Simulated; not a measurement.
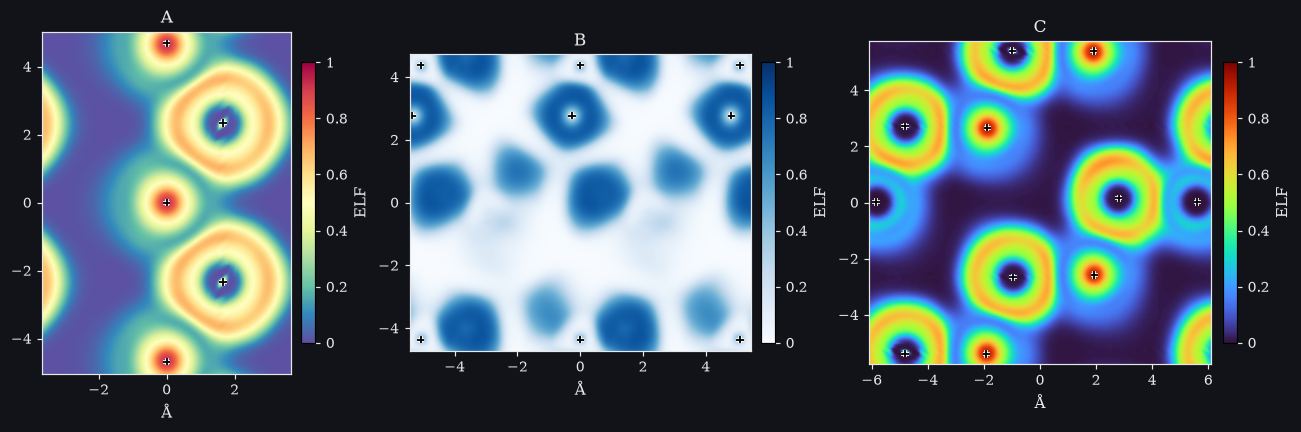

The ELF of 3 systems, each on a plane through atoms (crosses mark nuclei in the plane).

The calculation used an electronic-structure code, DFT PBE, scalar-relativistic, plane waves, PAW.

System 1: Cd14InTe16 (cell with a defect), the (11̄0) plane of the calculation cell. Spin-polarised.

```
CELL_PARAMETERS angstrom
-6.61737 6.61737 6.61737
6.61737 -6.61737 6.61737
6.61737 6.61737 -6.61737
ATOMIC_POSITIONS crystal
Cd 0.99820 0.48837 0.50125
Cd 0.99883 0.75223 0.24794
Cd 0.23861 0.99484 0.74486
Cd 0.00350 0.00153 0.99103
Cd 0.24040 0.25008 0.49939
Cd 0.25230 0.49887 0.23999
Cd 0.49673 0.74801 0.74588
Cd 0.25079 0.74234 0.00077
Cd 0.50694 0.00898 0.51076
Cd 0.50174 0.25014 0.25474
Cd 0.74801 0.49120 0.75209
Cd 0.49373 0.50523 0.00006
Cd 0.75872 0.75789 0.50846
Cd 0.76022 0.01207 0.26311
In 0.74651 0.25018 0.99150
Te 0.23392 0.48245 0.98169
Te 0.24770 0.74827 0.74895
Te 0.25019 0.00043 0.49962
Te 0.49861 0.25002 0.99941
Te 0.24943 0.25018 0.24996
Te 0.49977 0.49974 0.74922
Te 0.49983 0.75010 0.49728
Te 0.75114 0.00287 0.00126
Te 0.50114 0.99905 0.25262
Te 0.77089 0.25003 0.75455
Te 0.75213 0.50122 0.50393
Te 0.99975 0.75023 0.99727
Te 0.74955 0.75201 0.25069
Te 0.00162 0.01786 0.74921
Te 0.00206 0.25028 0.52170
Te 0.99859 0.49749 0.24867
```

System 2: SiO2, the (101̄) plane of the conventional cell. Space group P4₁2₁2.

```
Si O
1.0
     5.08370    0.00000    0.00000
     0.00000    5.08370    0.00000
     0.00000    0.00000    7.10088
Si O
4 8
Direct
  0.29386 0.29386 0.00000
  0.20614 0.79386 0.25000
  0.70614 0.70614 0.50000
  0.79386 0.20614 0.75000
  0.24118 0.09345 0.17423
  0.40655 0.74118 0.42423
  0.75882 0.90655 0.67423
  0.59345 0.25882 0.92423
  0.74118 0.40655 0.57577
  0.90655 0.75882 0.32577
  0.25882 0.59345 0.07577
  0.09345 0.24118 0.82577
```

System 3: CdTe, the (110) plane of the conventional cell. Space group F-43m.

```
CELL_PARAMETERS angstrom
6.61737 0.00000 0.00000
0.00000 0.00000 -6.61737
0.00000 6.61737 0.00000
ATOMIC_POSITIONS crystal
Cd 0.50000 0.50000 0.00000
Cd 0.00000 0.50000 0.50000
Cd 0.00000 0.00000 0.00000
Cd 0.50000 0.00000 0.50000
Te 0.25000 0.75000 0.25000
Te 0.75000 0.75000 0.75000
Te 0.75000 0.25000 0.25000
Te 0.25000 0.25000 0.75000
```

Match each panel to its system.

Answer. Panel A is system 3, CdTe: the plane holds Cd and Te. Cd–Te (2.87 Å): the ELF is about 0.50 at the midpoint and 0.15 at its lowest between the atoms. Panel B is system 2, SiO2: the plane holds Si and O. Si–O (1.62 Å): the ELF peaks at about 0.85 between the atoms (a shared but strongly polarised pair). Panel C is system 1, Cd14InTe16: the plane holds Cd, In and Te. In–Te (2.82 Å): the ELF peaks at about 0.70 in the valence shell of Te, 1.3 Å from its nucleus, and is about 0.60 at the midpoint.

Wall-clock times: PBE cell relaxation (2 runs, 2 to 12 atoms), 11 to 86 s each on 2 to 4 threads; PBE relaxation (31 atoms), 10 min on 8 threads. They ran on various Arm Neoverse and Intel Xeon processors. Launch command of the longest: `dft run input.yaml --threads 8 --pin off --max-ram 22528MiB --backend cpu --events-out ev --progress --plain --runs-dir out`. This isn't a like-for-like benchmark. The hosts were shared with other jobs. The program was a development build.
